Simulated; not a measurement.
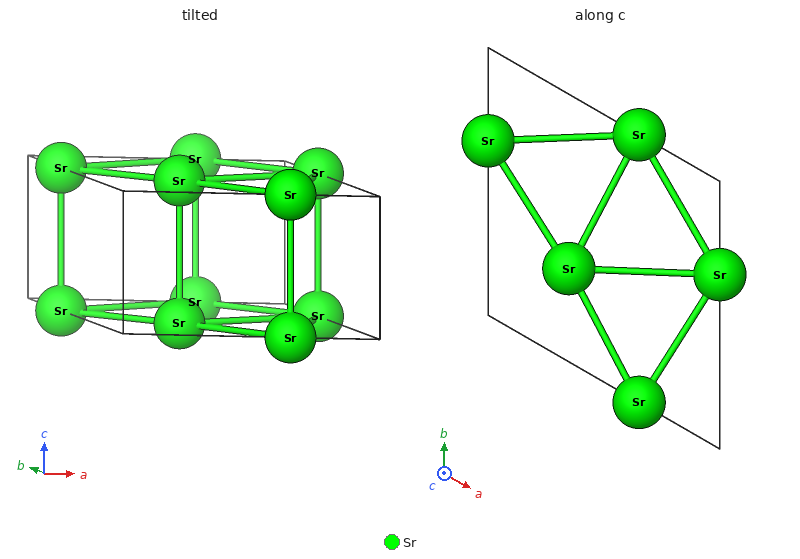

The image is a ball-and-stick drawing of a crystal, viewed slightly off an axis and along the c axis. One conventional unit cell is framed, with atoms on its boundary repeated.

Connected in the drawing: Sr–Sr up to 4.54 Å (cut-off distances).

Q: Determine the atoms per cell.

A: 3 (strontium), counting shared atoms by their share.

Q: What kind of lattice is this?

A: Primitive hexagonal.

Q: Does the bonding give isolated units, chains, sheets or a framework?

A: The bonds build a three-dimensional framework.

The model was built from a structure listed in the Materials Project. The cell was then strained or its atoms displaced on purpose. It was run through an electronic-structure code as a DFT input.

Timing: the PBE single point behind this (3 atoms in its input) took 26 s on one thread (processor not recorded). The program was a development build.
